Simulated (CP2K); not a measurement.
Single-point calculation, with input and output: CdSnF6

The run: single-point calculation of CdSnF6 (8 atoms in the cell). Method and program: DFT, PBE, Gaussian and plane waves, basis DZVP-MOLOPT-SR-GTH, GTH potentials (CP2K 2026.2).

The structure derives from an entry of the Crystallography Open Database. The geometry comes from this level: r2scan-rvv10 (a point of a series of volumes). It belongs to a series of runs on one base structure; here: volume +12%.

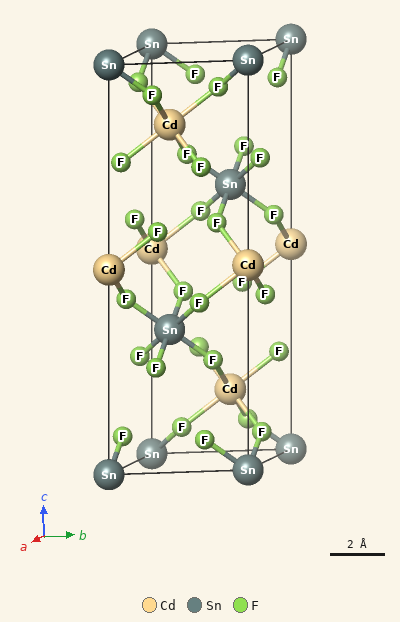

Fig. 1: The structure as given in the input (ball-and-stick view of the cell 3 times as large as that of the calculation, set on its symmetry axes, seen slightly off an axis). An atom can appear more than once, as a periodic image. Near neighbours in the periodic cell (some may lie outside the picture): Cd has 6 F at 2.31 Å; Sn has 6 F at 2.05 Å; F has 1 Cd at 2.31 Å and 1 Sn at 2.05 Å.

### Summary

- outcome: converged
- space group (tolerance 0.01 Å): R-3 (148)
- free energy: −5311.6744 eV
- pressure: −3.03 GPa
- largest force (length of the vector): 0.459 eV/Å
- hardware: 2 threads of Arm Neoverse V2, 24 GiB of memory available, shared host
- wall time: 27 s (CPU time 48 s)
- peak memory: 0.73 GiB

### Input file
```
&GLOBAL
 PROJECT run
 RUN_TYPE ENERGY_FORCE
 PRINT_LEVEL LOW
&END GLOBAL
&FORCE_EVAL
 METHOD QS
 STRESS_TENSOR ANALYTICAL
 &DFT
  BASIS_SET_FILE_NAME BASIS_MOLOPT
  POTENTIAL_FILE_NAME GTH_POTENTIALS
  &QS
   EXTRAPOLATION USE_GUESS
  &END QS
  &MGRID
   CUTOFF 700
   REL_CUTOFF 50
  &END MGRID
  &XC
   &XC_FUNCTIONAL PBE
   &END XC_FUNCTIONAL
  &END XC
  &KPOINTS
   SCHEME MONKHORST-PACK 5 5 5
   SYMMETRY F
   FULL_GRID F
  &END KPOINTS
  &SCF
   ADDED_MOS 14
   EPS_SCF 1e-6
   MAX_SCF 80
   &DIAGONALIZATION
   &END DIAGONALIZATION
   &MIXING
    METHOD BROYDEN_MIXING
    ALPHA 0.3
   &END MIXING
   &SMEAR
    METHOD FERMI_DIRAC
    ELECTRONIC_TEMPERATURE [K] 232
   &END SMEAR
   &PRINT
    &ITERATION_INFO
    &END ITERATION_INFO
   &END PRINT
  &END SCF
 &END DFT
 &SUBSYS
  &CELL
   A 6.01175556 0.00000000 0.00000000
   B 3.65281462 4.77474086 0.00000000
   C 3.65281462 1.80465793 4.42056105
  &END CELL
  &COORD
   SCALED
   Cd 0.50000000 0.50000000 0.50000000
   Sn 0.00000000 -0.00000000 0.00000000
   F 0.39011584 0.76703205 0.07527035
   F 0.07527035 0.39011584 0.76703205
   F 0.76703205 0.07527035 0.39011584
   F 0.60988416 0.23296795 0.92472965
   F 0.92472965 0.60988416 0.23296795
   F 0.23296795 0.92472965 0.60988416
  &END COORD
  &KIND Cd
   BASIS_SET DZVP-MOLOPT-SR-GTH
   POTENTIAL GTH-PBE
  &END KIND
  &KIND Sn
   BASIS_SET DZVP-MOLOPT-SR-GTH
   POTENTIAL GTH-PBE
  &END KIND
  &KIND F
   BASIS_SET DZVP-MOLOPT-SR-GTH
   POTENTIAL GTH-PBE
  &END KIND
 &END SUBSYS
 &PRINT
  &STRESS_TENSOR
  &END STRESS_TENSOR
  &FORCES
  &END FORCES
 &END PRINT
&END FORCE_EVAL
```

Command:
```bash
cp2k.psmp -i run.inp
```

### What the program printed
```
w4przf

 CP2K| version string:                                       CP2K version 2026.2
 CP2K|            -lib tblite libvori libbqb
 CP2K| Input file name                                                   run.inp

 GLOBAL| Force Environment number                                              1
 GLOBAL| Cholesky decomposition library                                ScaLAPACK
 GLOBAL| Direct generalized diagonalization requested                          F
 GLOBAL| Matrix multiplication library                                 ScaLAPACK

 GENERATE|  Preliminary Number of Bonds generated:                             0
 GENERATE|  Achieved consistency in connectivity generation.

 *******************************************************************************
 *******************************************************************************
 **                                                                           **
 **     #####                         ##              ##                      **
 **    ##   ##            ##          ##              ##                      **
 **   ##     ##                       ##            ######                    **
 **   ##     ##  ##   ##  ##   #####  ##  ##   ####   ##    #####    #####    **
 **   ##     ##  ##   ##  ##  ##      ## ##   ##      ##   ##   ##  ##   ##   **
 **   ##  ## ##  ##   ##  ##  ##      ####     ###    ##   ######   ######    **
 **    ##  ###   ##   ##  ##  ##      ## ##      ##   ##   ##       ##        **
 **     #######   #####   ##   #####  ##  ##  ####    ##    #####   ##        **
 **           ##                                                    ##        **
 **                                                                           **
 **                                                ... make the atoms dance   **
 **                                                                           **
 **                      J. Chem. Phys. 152, 194103 (2020)                    **
 **                                                                           **
 *******************************************************************************

 TOTAL NUMBERS AND MAXIMUM NUMBERS

  Total number of            - Atomic kinds:                                   3
                             - Atoms:                                          8
                             - Shell sets:                                     8
                             - Shells:                                        42
                             - Primitive Cartesian functions:                 40
                             - Cartesian basis functions:                    128
                             - Spherical basis functions:                    116

  Maximum angular momentum of- Orbital basis functions:                        3
                             - Local part of the GTH pseudopotential:          2
                             - Non-local part of the GTH pseudopotential:      4

 SCF PARAMETERS         Density guess:                                    ATOMIC
                        --------------------------------------------------------
                        max_scf:                                              80
                        max_scf_history:                                       0
                        max_diis:                                              4
                        --------------------------------------------------------
                        eps_scf:                                        1.00E-06
                        eps_scf_history:                                0.00E+00
                        eps_diis:                                       1.00E-01
                        eps_eigval:                                     1.00E-05
                        --------------------------------------------------------
                        level_shift [a.u.]:                             0.000000
                        added MOs                                        14    0
                        --------------------------------------------------------
                        Mixing method:                            BROYDEN_MIXING
                                                charge density mixing in g-space
                        --------------------------------------------------------
                        Smear method:                                FERMI_DIRAC
                        Electronic temperature [K]:                        232.0
                        Electronic temperature [a.u.]:                  7.35E-04
                        Accuracy threshold:                             1.00E-10
                        --------------------------------------------------------
                        No outer SCF

 Extrapolation method: initial_guess

 Number of electrons:                                                         58
 Number of occupied orbitals:                                                 29
 Number of molecular orbitals:                                                43

 Number of orbital functions:                                                116
 Number of independent orbital functions:                                    116

 SCF WAVEFUNCTION OPTIMIZATION

  ------------------------------------------------------------------------------
     1 NoMix/Diag. 0.30E+00    1.3     1.94862530      -194.9431111959 -1.95E+02
     2 Broy./Diag. 0.30E+00    1.7     0.22381712      -187.4260196876  7.52E+00
     3 Broy./Diag. 0.30E+00    1.8     0.11633041      -194.2862459572 -6.86E+00
     4 Broy./Diag. 0.30E+00    1.8     0.03789461      -195.3212538710 -1.04E+00
     5 Broy./Diag. 0.30E+00    1.8     0.01461862      -194.9207658545  4.00E-01
     6 Broy./Diag. 0.30E+00    1.8     0.00255873      -195.2059855337 -2.85E-01
     7 Broy./Diag. 0.30E+00    1.8     0.00022458      -195.1940774906  1.19E-02
     8 Broy./Diag. 0.30E+00    1.8     0.00016845      -195.2020404032 -7.96E-03
     9 Broy./Diag. 0.30E+00    1.8     0.00002372      -195.2006266953  1.41E-03
    10 Broy./Diag. 0.30E+00    1.8     0.00002279      -195.2003626662  2.64E-04
    11 Broy./Diag. 0.30E+00    1.8     0.00000425      -195.2003569050  5.76E-06
    12 Broy./Diag. 0.30E+00    1.8     0.00000146      -195.2004164881 -5.96E-05
    13 Broy./Diag. 0.30E+00    1.8     0.00000024      -195.2004351629 -1.87E-05

  *** SCF run converged in    13 steps ***

  Electronic density on regular grids:        -57.9999999875        0.0000000125
  Core density on regular grids:               57.9999999962       -0.0000000038
  Total charge density on r-space grids:        0.0000000086
  Total charge density g-space grids:           0.0000000086

  Overlap energy of the core charge distribution:               0.00000007205933
  Self energy of the core charge distribution:               -467.19249994634953
  Core Hamiltonian energy:                                    134.64002314798435
  Hartree energy:                                             173.11777492688861
  Exchange-correlation energy:                                -35.76573336347175
  Electronic entropic energy:                                  -0.00000000000000
  Fermi energy:                                                -0.00319259843517

  Total energy:                                              -195.20043516288897
  Total energy (extrapolated to T->0):                       -195.20043516288897

 ENERGY| Total FORCE_EVAL ( QS ) energy [hartree]           -195.200437308631678

 FORCES| Atomic forces [hartree/bohr]
 FORCES|   Atom     x               y               z               |f|
 FORCES|      1 -3.54621420E-08  3.64594234E-09 -5.50907169E-08   6.56189264E-08
 FORCES|      2 -7.63114992E-09  2.04742060E-09 -2.09355360E-09   8.17369848E-09
 FORCES|      3 -7.94847147E-03  3.88527561E-03  1.21648409E-03   8.93047585E-03
 FORCES|      4 -2.76877096E-03 -7.88952421E-03  3.13730758E-03   8.93047500E-03
 FORCES|      5 -1.74376040E-03 -2.15206461E-03 -8.49007831E-03   8.93048219E-03
 FORCES|      6  7.94846675E-03 -3.88529033E-03 -1.21647250E-03   8.93047647E-03
 FORCES|      7  2.76877627E-03  7.88953834E-03 -3.13730658E-03   8.93048878E-03
 FORCES|      8  1.74380274E-03  2.15205944E-03  8.49012283E-03   8.93053154E-03
 FORCES| Sum    -1.61832730E-10 -7.94382095E-11 -7.42551142E-11
 FORCES| Total atomic force                                       1.94972007E-10

 STRESS| Analytical stress tensor [bar]
 STRESS|                        x                   y                   z
 STRESS|      x       -3.24133389791E+04  -1.92171746393E+03  -1.29126580224E+03
 STRESS|      y       -1.92171746393E+03  -2.94726207599E+04  -6.37947684191E+02
 STRESS|      z       -1.29126580224E+03  -6.37947684191E+02  -2.89518818244E+04
 STRESS| 1/3 Trace                                            -3.02792805211E+04
 STRESS| Determinant                                          -2.74918214357E+13

 STRESS| Eigenvectors and eigenvalues of the analytical stress tensor [bar]
 STRESS|                        1                   2                   3
 STRESS| Eigenvalues  -3.37913148822E+04  -2.85233115510E+04  -2.85232151302E+04
 STRESS|      x           0.859316845144     -0.508887181511      0.051072459751
 STRESS|      y           0.424511513717      0.653996143687     -0.626162134566
 STRESS|      z           0.285244692103      0.559752517222      0.778018370664
```

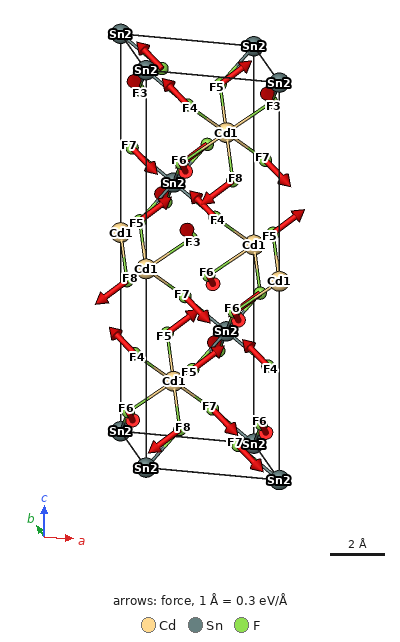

Fig. 2: Forces on the atoms as red arrows (ball-and-stick view of the cell 3 times as large as that of the calculation, set on its symmetry axes, seen slightly off an axis; atoms are numbered from 1 in the order of the input). The largest act on all 6 F atoms (0.46 eV/Å). The geometry is not a stationary point of this energy.
